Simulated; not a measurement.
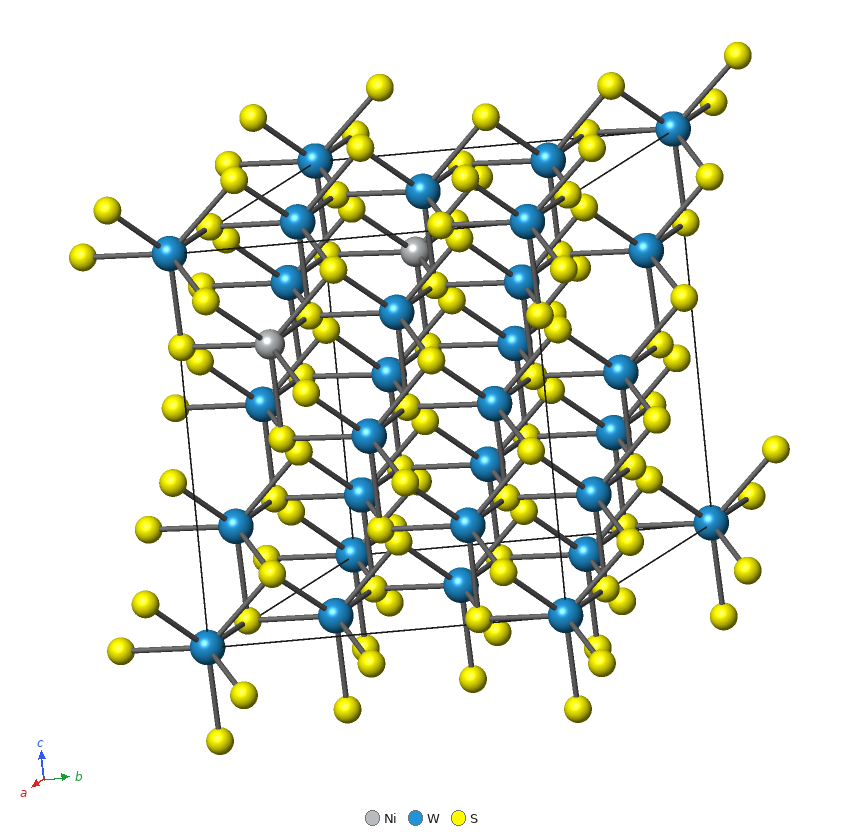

Ball-and-stick drawing of the structure, looking slightly off an axis. Thin lines show the simulation cell, with boundary atoms drawn in all their periodic places. Some atoms of the next cells are drawn as well.

Contacts drawn as bonds: Ni–S up to 2.98 Å, S–W up to 3.05 Å (cut-off distances).

The composition is NiW15S32.

How many neighbours does W have, and of what kind?

Each W has six S in a trigonal prismatic arrangement. Some metal-metal contacts may not be counted.

Describe the environment of the Ni atoms.

Each Ni has six S in a trigonal prismatic arrangement. Some metal-metal contacts may not be counted.

What kind of network do the bonds form?

The contacts within bonding distance build NiW15S32 layers parallel to (111).

The model was built from a structure listed in the Materials Project, repeated into a supercell with a point defect put in. Earlier steps of the study may have refined or changed the cell and positions. It was set up as input for a calculation with the program.
